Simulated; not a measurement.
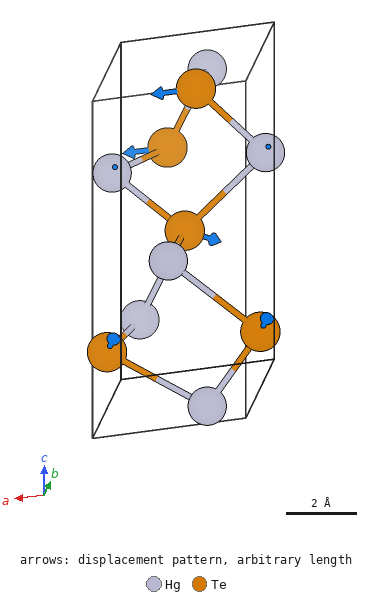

One vibrational mode of a crystal of HgTe at the zone centre. Displacements are drawn as blue arrows; their common scale and sign are arbitrary. Style: ball-and-stick. Shown: the cell of the calculation, from a free direction.

All numbers below come from an electronic-structure code, DFT r2SCAN, scalar-relativistic, plane waves, PAW. (plane-wave cutoff 500 eV; k-point mesh 6 × 6 × 4; occupations gaussian; smearing width 0.05 eV; no spin polarisation)

Frequencies are those without the non-analytic (LO–TO) term.

**Describe the mode and give its frequency.**

This is the A₁ mode at 111 cm⁻¹, optical level 7 of 10, counted from below, Raman-active by symmetry. Atoms of one kind move against one another, with no net shift of any sublattice; the kinetic energy is shared as Te 99 %, Hg 1 %.

The r2SCAN phonon run behind this took 12 min on 2 threads of Intel Xeon at 2.5 GHz (Skylake/Cascade Lake), with a peak memory of 1.7 GiB. The host was shared, so the time is rough. The program was a development build.
